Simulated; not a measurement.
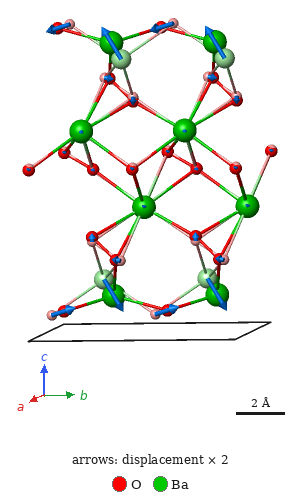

This is a relaxation of a slab of composition BaO₂ (cut from the I4/mmm phase). The starting structure is drawn faded, the final one solid; blue arrows show the displacements, 2 times their true length.

The picture is a ball-and-stick view of the 1 × 2 repeat of the cell, outlined in the plane, without the vacuum, seen slightly off an axis.

Case: (1 0 1) slab, atoms relaxed. The slab is the (1 0 1) face of BaO2.

Method: DFT PBE, scalar-relativistic, plane waves, PAW.

Input file:
```yaml
crystal:
  lattice:
    - [3.8346891406, 0.0, 0.0]
    - [-1.9173445703, 3.9573308626, 0.0]
    - [0.0, 0.0, 27.695494451]
  atoms:
    - { symbol: O, position: [0.534941857, 0.069883714, 0.2708021701] }
    - { symbol: Ba, position: [0.2347446006, 0.4694892012, 0.3183164945] }
    - { symbol: O, position: [0.9345473442, 0.8690946883, 0.3658308188] }
    - { symbol: O, position: [0.7696864576, 0.5393729151, 0.3919245071] }
    - { symbol: Ba, position: [0.4694892012, 0.9389784023, 0.4394388315] }
    - { symbol: O, position: [0.1692919447, 0.3385838895, 0.4869531558] }
    - { symbol: O, position: [0.0044310582, 0.0088621163, 0.5130468442] }
    - { symbol: Ba, position: [0.7042338017, 0.4084676035, 0.5605611685] }
    - { symbol: O, position: [0.4040365453, 0.8080730907, 0.6080754929] }
    - { symbol: O, position: [0.2391756587, 0.4783513175, 0.6341691812] }
    - { symbol: Ba, position: [0.9389784023, 0.8779568046, 0.6816835055] }
    - { symbol: O, position: [0.6387811459, 0.2775622918, 0.7291978299] }
basis:
  ecutwfc: 420
kpoints:
  mp_grid: { grid: [8, 7, 1] }
hamiltonian:
  xc: pbe
scf:
  occupations: { method: gaussian, width: 0.05 }
output:
  forces: true
  eigenvalues: true
relax:
  adjacent_minimum: "off"
  f_tol: 0.02
  max_steps: 60
efield:
  axis: 3
  dipole_correction: true
```

### What happened in the run?

The energy falls by 1.420 eV per cell of the calculation in 10 accepted moves (13 points after the start). Largest force component: 1.7 eV/Å at the start, 0.015 eV/Å at the end. The line search rejected the trial steps at points 3, 10, 12 of the run, counted from 0. The forces were under the threshold at step 11 (counted from 0), but the run went on from there. The largest moves relative to the layer's centre, 0.81 Å, are those of Ba2 and Ba11. Ba2 goes at 34° to the normal (−c side). Largest moves by element: Ba 0.81 Å, O 0.60 Å. The cell doesn't change. Among the contacts that change: Ba2–O3 2.716 → 3.639 Å, Ba2–O4 2.812 → 3.483 Å, Ba11–O12 2.812 → 2.458 Å, Ba11–O12 (another image) 2.716 → 2.519 Å. Near contacts open: Ba2–O3 (2.72 → 3.64 Å), O10–Ba11 (2.72 → 3.64 Å). Among the angles between lasting bonds that change: O1–Ba2–O3 180.0° → 145.2°, O9–O10–Ba11 74.6° → 101.1°, Ba8–O10–Ba11 149.2° → 171.5°. The run took of the order of 12 core-minutes on a shared host.
